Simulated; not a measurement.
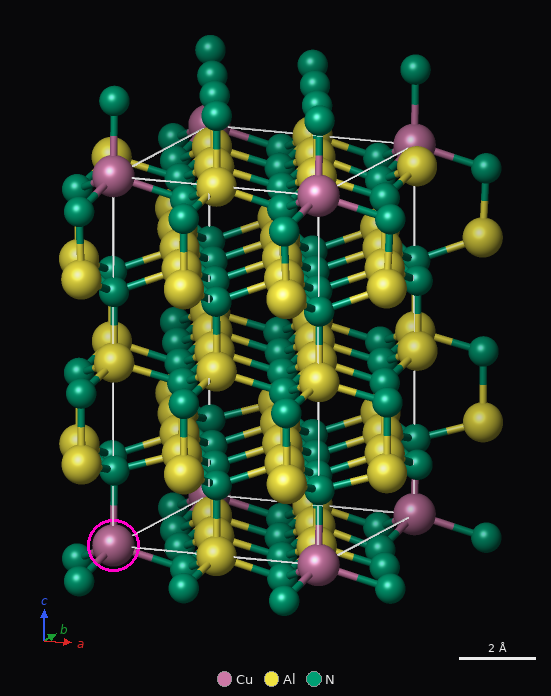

The structure above is drawn in ball-and-stick style and viewed slightly off an axis. The cell (the run's own, in a reduced setting) is outlined; an atom on or near a face, edge or corner is repeated at each equivalent position. Every bond is drawn to its end, so some atoms lie outside the box.

A stick is drawn for Al–N up to 2.38 Å, Cu–N up to 2.64 Å (cut-off distances).

The composition is Al$_{23}$CuN$_{24}$.

Question: How is Al coordinated?

Answer: Four N in a tetrahedral arrangement at about 1.8 to 1.9 Å.

Question: Which atom does the ring mark, and what are its neighbours?

Answer: It is the only copper atom in the cell, bonded to four N in a tetrahedral arrangement at about 2.0 Å.

Question: Describe the bonded network.

Answer: The bonds build a three-dimensional framework.

The initial geometry was a structure as deposited in the Crystallography Open Database, repeated into a supercell with a point defect put in. The atoms were relaxed in a fixed cell with DFT, PBE, plane-wave PAW, scalar-relativistic.

Time and hardware: the run behind this (48 atoms in its input) needed 7.8 min on 4 threads of Arm Neoverse V2, with a peak memory of 3.1 GiB. The command was `dft run input.yaml --threads 4 --pin off --max-ram 10240MiB --backend cpu --events-out ev --progress --plain --runs-dir out`. The host was shared with other jobs. The program was a development build.
